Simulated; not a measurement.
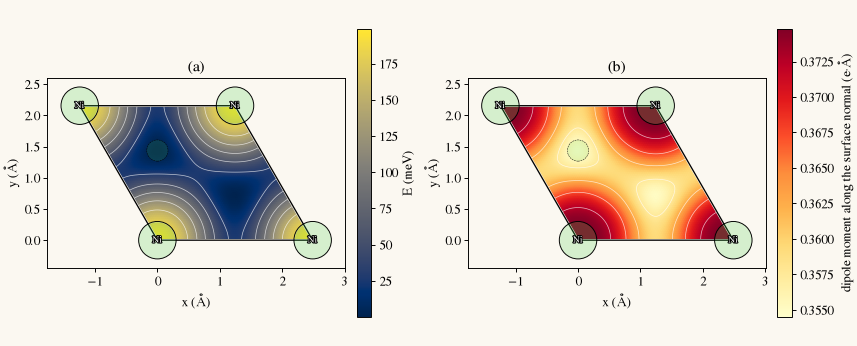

Li on a Ni(111) slab cut from the Fm-3m phase, its upper half relaxed before the scan (12 atoms of substrate and one adsorbate in a 2 × 2 cell). 
- Li is moved over the surface cell; relaxed at each place: the height of the adsorbate's atoms; substrate rigid; the origin of the map has the adsorbate above Ni9.
- Places are given modulo a cell vector. The map is drawn in real space over the plane of the surface.
- The grid has 6 × 6 points; 10 points were computed and 26 follow by symmetry.
- Places are given in fractions of the 1 × 1 surface cell.
- Energies: meV, counted from the lowest grid point.
- The electronic state followed may not be the lowest one.
- Level of theory: DFT PBE, scalar-relativistic, plane waves, PAW. Settings: cutoff 420 eV, k-mesh 6×6×1, gaussian smearing 0.1 eV, spin-polarised.

Panel (a) is the energy and panel (b) the computed dipole moment along the surface normal on the same grid.

The picture shows a smooth colour map with a few white contour lines, labelled circles for the atoms of the top layer and small ones for the second layer, the outline of one cell of the plane. Between grid points the surface is interpolated.

> How does the dipole moment along the surface normal vary over the map, and what is it at the lowest grid point?

It runs from 0.35 e·Å at a threefold hollow over a second-layer Ni atom, (2/6, 4/6) of the cell vectors to 0.37 e·Å at the top site over a surface Ni atom, (0/6, 0/6) of the cell vectors. At the lowest grid point, a threefold hollow over a second-layer Ni atom, (2/6, 4/6) of the cell vectors, it is 0.35 e·Å.

PAW datasets: the set soft_1.

Time and hardware: the run behind this (13 atoms in its input) took 34 min on 8 threads of Arm Neoverse N1. Launch command: `dft run input.yaml --threads 8 --pin off --max-ram 22528MiB --backend cpu --events-out ev --progress --plain --runs-dir out`. The host was shared, and the program was a development build.
